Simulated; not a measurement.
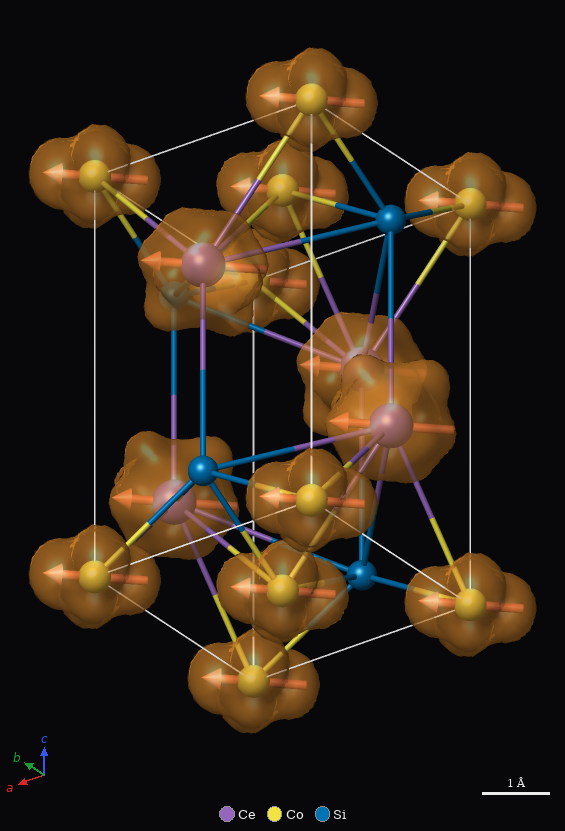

CeCoSi. Isosurface of the size of the magnetisation density at 0.03 e/Å³ (orange), with the spin moments of the magnetic sites as arrows; seen at an oblique angle.

Space group P4/nmm; a cell that goes back to a database of computed crystals (as listed there, or changed since), not necessarily the ambient phase; computed pressure about −7 GPa in this cell; the SCF solution may not be the lowest one; no Hubbard U on the f states.

All numbers below come from an electronic-structure code, Kohn-Sham DFT of a periodic cell, LDA, spin-orbit coupling, built-in PAW.

Core electrons are frozen (PAW), and the valence fields are smoothed inside the atomic spheres.

```cif
data_structure
_symmetry_space_group_name_H-M 'P 1'
_symmetry_Int_Tables_number 1
_cell_length_a 4.0243
_cell_length_b 4.0243
_cell_length_c 6.8434
_cell_angle_alpha 90.000
_cell_angle_beta 90.000
_cell_angle_gamma 90.000
_cell_volume 110.83
loop_
_atom_site_label
_atom_site_type_symbol
_atom_site_fract_x
_atom_site_fract_y
_atom_site_fract_z
_atom_site_occupancy
Ce1 Ce 0.50000 0.00000 0.68323 1
Ce2 Ce 0.00000 0.50000 0.31677 1
Co1 Co 0.50000 0.50000 0.00000 1
Co2 Co 0.00000 0.00000 0.00000 1
Si1 Si 0.50000 0.00000 0.16937 1
Si2 Si 0.00000 0.50000 0.83063 1
```

**How are the spin moments arranged, and how large are they?**

Spin moments: Ce 0.5 μB and Co 0.4 μB. All point the same way (ferromagnetic), along [1 1 0] of the cell.

The LDA band structure with spin-orbit coupling behind this (6 atoms in its input) took 3.1 min on 2 threads of Intel Xeon 6975P-C (Granite Rapids), with a peak memory of 1.6 GiB. Command: `dft run input.yaml --threads 2 --pin off --max-ram 5632MiB --backend cpu --events-out ev --progress --plain --runs-dir out`. The host was shared, and the program was a development build.
